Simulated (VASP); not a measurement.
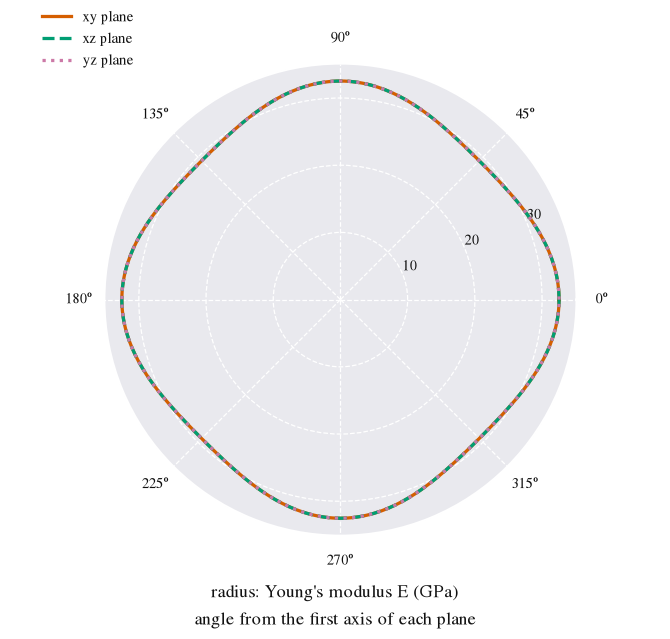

The plot gives the computed Young's modulus as a function of direction in the xy, xz and yz planes.

Calculation (VASP 6.6.1): plane-wave DFT, no spin polarisation; elastic constants in Voigt order on the axes of the given cell. Level: r2SCAN.

Question: For which of these solids was it computed?
A. BAs, F-43m (No. 216), 13.7 Å³/atom
B. ZnS, F-43m (No. 216), 19.6 Å³/atom
C. TiAs, F-43m (No. 216), 23.6 Å³/atom

Answer: C, TiAs: E along x, y, z: 32.5, 32.5, 32.5 GPa. The others give: BAs, E along x, y, z: 264, 264, 264 GPa; ZnS, E along x, y, z: 59.9, 59.9, 59.9 GPa.

Run times: 3 timed runs behind this (r2SCAN elastic-constant) took 15 to 51 min of wall time each, on one MPI rank of Intel Xeon 6975P-C (Granite Rapids) or Intel Xeon Platinum 8259CL (Skylake/Cascade Lake). Shared hosts.
